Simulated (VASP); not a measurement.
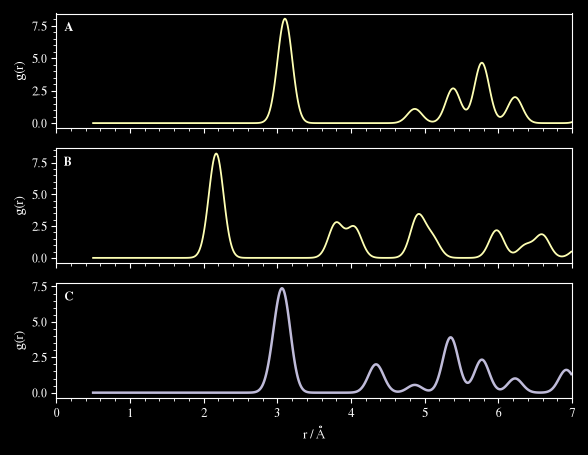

Element-resolved g(r), computed from the atomic positions of Ta2N, each distance broadened by a Gaussian of σ = 0.10 Å. Structure used: a cell listed in the Materials Project, as set up for an electronic-structure calculation.

```
Ta N
1.0
     3.11286    0.00000    0.00000
    -1.55643    2.69582    0.00000
     0.00000    0.00000    4.86984
Ta N
2 1
Direct
  0.33333 0.66667 0.25471
  0.66667 0.33333 0.74529
  0.00000 0.00000 0.00000
```

Which pair of elements belongs to which panel?

panel A is N–N (first distance 3.11 Å); panel B is Ta–N (first distance 2.18 Å); panel C is Ta–Ta (first distance 2.99 Å).

Give the first two coordination shells of each pair (distances closer than 0.12 Å counted as one shell; neighbours averaged over all atoms of the first element).

| pair | first shell (Å) | neighbours in it | second shell (Å) | neighbours in the second |
| --- | --- | --- | --- | --- |
| N–N | 3.11 | 6 N per N | 4.87 | 2 |
| Ta–N | 2.18 | 3 N per Ta | 3.80 | 3 |
| Ta–Ta | 2.99–3.11 | 12 Ta per Ta | 4.32–4.37 | 6 |

The PBE single point behind this (3 atoms in its input) took 26 s of wall time on one MPI rank of AMD EPYC 9R45 (Zen 5). The command was `mpirun -np 1 vasp_std > vasp.out`. The host was shared with other jobs, which can slow a run.
